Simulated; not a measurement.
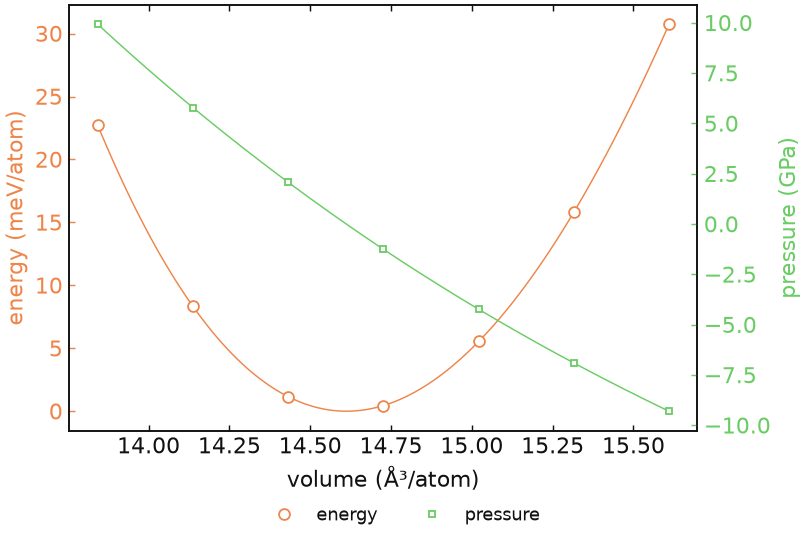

The picture above shows the energy and pressure against volume for BaZrO₃, space group Pm-3m (No. 221).

Cell as given: a = 4.191 Å, b = 4.191 Å, c = 4.191 Å, α = 90.00°, β = 90.00°, γ = 90.00°; 5 atoms.

Method: all-electron LAPW DFT, no spin polarisation; energies at scaled volumes of the given cell, shape and fractions fixed, counted from the fit's minimum, third-order Birch-Murnaghan fit. Level: PBEsol.

```
         setting                                   value
          k mesh                                   6×6×6
     occupations                             Fermi–Dirac
  smearing width                                 0.05 eV
      potentials  all electron LAPW, scalar relativistic
program settings               basis error eV/atom 0.001
```

### Give the fitted equation-of-state parameters.

A third-order Birch–Murnaghan fit gives V0 = 14.61 Å³/atom, B0 = 163 GPa and B′ = 4.4.

### How does the pressure vary with volume?

It falls from 9.93 GPa at volume 13.84 Å³/atom to −9.30 GPa at 15.61 Å³/atom, and changes sign near 14.62 Å³/atom.

The computed values:

```
volume (Å³/atom)  energy (meV/atom)  pressure (GPa)
           13.84              22.70            9.93
           14.14               8.32            5.79
           14.43               1.15            2.08
           14.73               0.45           -1.25
           15.02               5.54           -4.23
           15.32              15.81           -6.90
           15.61              30.74           -9.30
```

The PBEsol equation of state behind this (5 atoms in its input) took 62 s (wall time) on 4 threads of Arm Neoverse V2. The host was shared, so the time is rough. The program was a development build.
